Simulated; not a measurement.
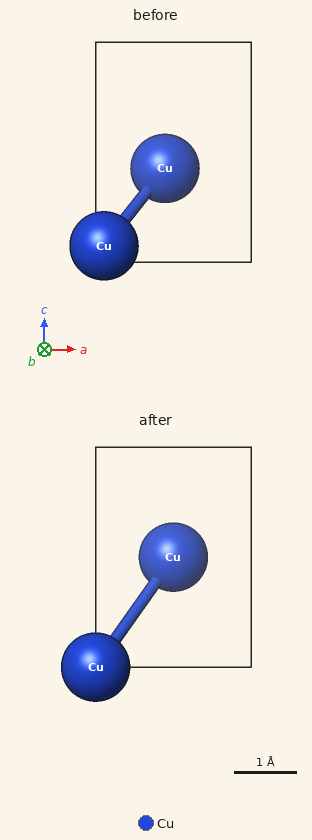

The structure of crystalline Cu (set up in P-1) before (top) and after (bottom) a relaxation, at one scale.

Style: ball-and-stick. Shown: the cell of the calculation, along the b axis.

Case: a zone-boundary wave of random shape, sigma 0.25 Å; relaxed back.

These are results of DFT PBEsol, scalar-relativistic, plane waves, PAW, not measurements. Settings: plane-wave cutoff 420 eV; k-point mesh 14 × 14 × 10; occupations gaussian; smearing width 0.15 eV; no spin polarisation; atoms relaxed in a fixed cell; force threshold 0.01 eV/Å; at most 80 steps.

### Summarise the run.

Over 3 accepted moves (5 points after the start) the energy falls by 927 meV per atom. Largest force component: 6.8 eV/Å at the start, 0.00058 eV/Å at the end. 2 steps only repeated the SCF at the same geometry. The largest moves, 0.31 Å, are those of Cu atoms. The cell doesn't change. Some distances before and after: Cu–Cu 3.124 → 2.520 Å, Cu–Cu 1.926 → 2.520 Å, Cu–Cu 2.973 → 2.520 Å, Cu–Cu 2.897 → 2.520 Å. New near contacts form: Cu–Cu (3.12 → 2.52 Å). The space group (tolerance 0.01 Å) goes from P-1 (No. 2) to Fm-3m (No. 225). The run took 89 s on 1 thread of Intel(R) Xeon(R) Platinum 8559C (Emerald Rapids), with other jobs on the host, peak memory 0.74 GiB.
